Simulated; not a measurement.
System: SiO₂, space group P6_222 (No. 180).

The given structure:
```xyz
18
Lattice="2.5524 -4.4210 0.0000 0.0000 0.0000 -5.5847 7.6573 4.4210 0.0000" Properties=species:S:1:pos:R:3 pbc="T T T"
Si    7.5757    2.9002    0.0000
Si    5.0232   -1.5208    0.0000
Si    8.8519    0.6897   -3.7231
Si    3.7470    0.6897   -3.7231
Si    6.2994    0.6897   -1.8616
Si    1.1945    0.6897   -1.8616
O     6.6157    3.8196   -4.6539
O     4.0632   -0.6014   -4.6539
O     7.5757    0.3180   -2.7923
O     2.4708    0.3180   -2.7923
O     0.8783   -0.6014   -0.9308
O     5.9832   -0.6014   -0.9308
O     8.5357    1.9808   -4.6539
O     3.4308    1.9808   -4.6539
O     2.4708   -3.3596   -2.7923
O     5.0232    1.0614   -2.7923
O     6.6157    1.9808   -0.9308
O     4.0632   -2.4402   -0.9308
```

How it was computed, with an electronic-structure code: rigid slide of a crystal across a plane by tilting cell vector c, one fault a cell, unrelaxed, by plane-wave density functional theory with PAW datasets, free energies less that of the undisturbed cell; scalar-relativistic. Level: PBE, no spin polarisation.

```csv
setting,value
wave cutoff,420 eV
k mesh,5×4×3
occupations,Gaussian
smearing width,0.05 eV
k shift,"(0, 0, 0) (mesh steps)"
start,relaxed
height of the cut,0 (fraction of cell vector c)
slip vector,"(1, 0) (multiples of cell vectors a and b)"
```

The points at slip 0.6, 0.7, 0.8 and 0.9 follow from computed ones by symmetry.

Predict the fault energy and shear traction against slip. The slip takes the values 0.0, 0.1, 0.2, 0.3, 0.4, 0.5, 0.6, 0.7, 0.8, 0.9.

The highest fault energy among the points, a lower bound to the barrier to rigid slip along this vector, is 5560 mJ/m² at slip 0.5; no local minimum, hence no metastable fault, shows among the points. The shear traction goes from 0.00 GPa at slip 0.0 to −22.20 GPa at 0.9, not monotonically, with a high of 35.79 GPa at 0.2 and a low of −35.79 GPa at 0.8. The spacing at cut is 0.92 Å.

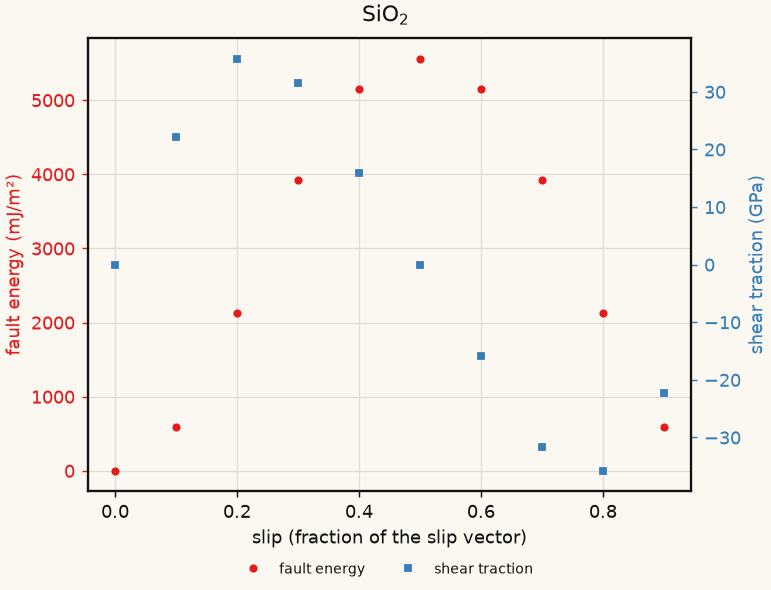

Keep in mind: odd k mesh can miss points on the zone edge.

Cost: 6 of the runs behind this (PBE single point; inputs of 18 atoms) took 18 to 38 s of wall time each (median 25 s), on 2 threads of Arm Neoverse V2. Launch command: `dft run input.yaml --threads 2 --pin off --max-ram 5120MiB --backend cpu --events-out ev --progress --plain --runs-dir out`. The hosts were shared, and the program was a development build.
